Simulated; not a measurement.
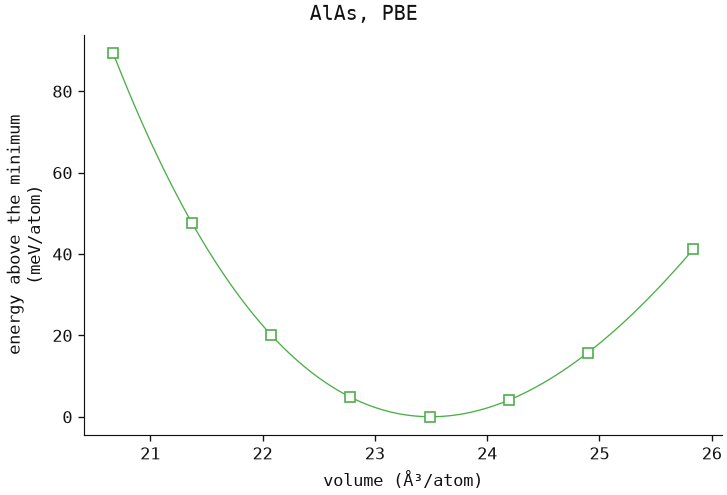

The picture above shows the energy above the minimum against volume for AlAs, space group F-43m (No. 216).

Cell as given: a = 4.050 Å, b = 4.050 Å, c = 4.050 Å, α = 60.00°, β = 60.00°, γ = 60.00°; 2 atoms.

Method: third-order Birch-Murnaghan fit to density functional energies at scaled volumes of the given relaxed cell, shape and atoms relaxed at each volume (as far as symmetry leaves them free); energies count from the fitted minimum; plane waves with PAW datasets, Γ-centred k mesh. Level: PBE, no spin polarisation.

wave cutoff 420 eV; k mesh 8×8×8; occupations Gaussian; smearing width 0.02 eV.

### Give the fitted equation-of-state parameters.

A third-order Birch–Murnaghan fit gives V0 = 23.50 Å³/atom, B0 = 67.1 GPa and B′ = 4.3.

Timing: 8 of the runs behind this (inputs of 2 atoms) needed 1.8 to 9 s of wall time each (median 1.9 s), on one thread of Arm Neoverse V1. The hosts were shared, so the times are rough. The program was a development build.
